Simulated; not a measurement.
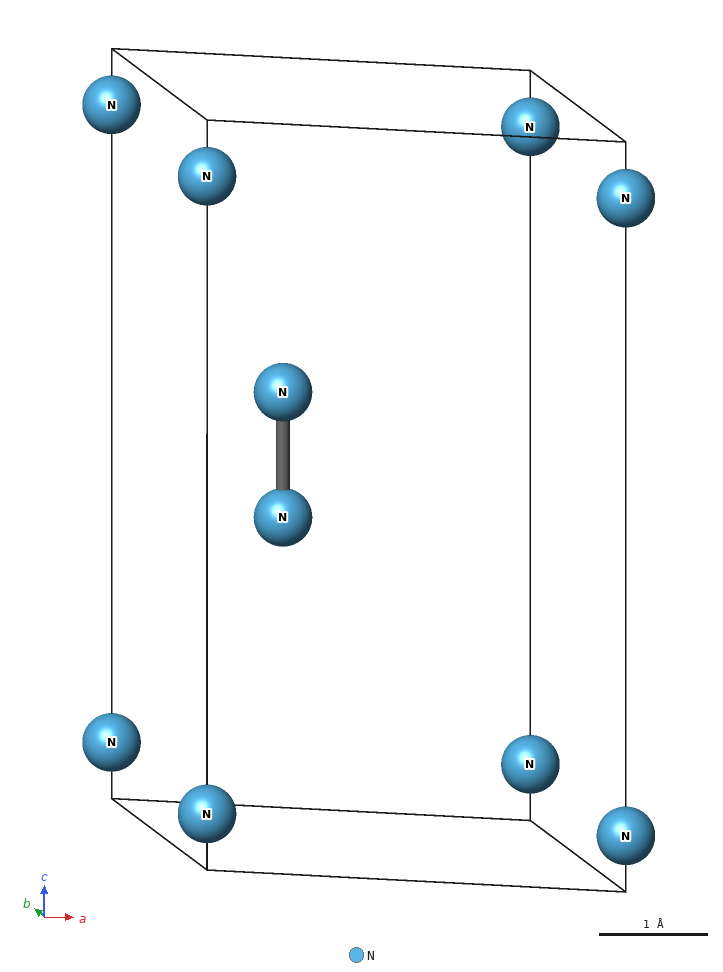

Shown here is a ball-and-stick view of the crystal, taken slightly off an axis. One conventional unit cell is framed, with atoms on its boundary repeated.

The box has a = 4.10 Å, b = 4.10 Å, c = 7.11 Å, α = 90.00°, β = 90.00°, γ = 120.00°.

Sticks mark N–N up to 1.65 Å (cut-off distances).

**Determine the atoms per cell.**

4 (nitrogen), counting shared atoms by their share.

**Which of the 230 space groups is it?**

P-6m2 (No. 187), with N on 2g and N on 2h.

**Describe the connectivity.**

The bonds build separate N2 groups.

Origin of the cell: a structure listed in the Materials Project. The cell was then strained or its atoms displaced on purpose. It was the input of a calculation with the program.

At this level of theory the cell isn't at rest (force components up to 8.9 eV/Å), so its distances can differ from those at equilibrium, the more so the softer the solid.

Timing: the PBE single point behind this (4 atoms in its input) took 5.6 s of wall time on one thread (processor not recorded). Launch command: `dft run input.yaml --threads 1 --pin off --max-ram 1331MiB --backend cpu --events-out ev --progress --plain --runs-dir out`. The program was a development build.
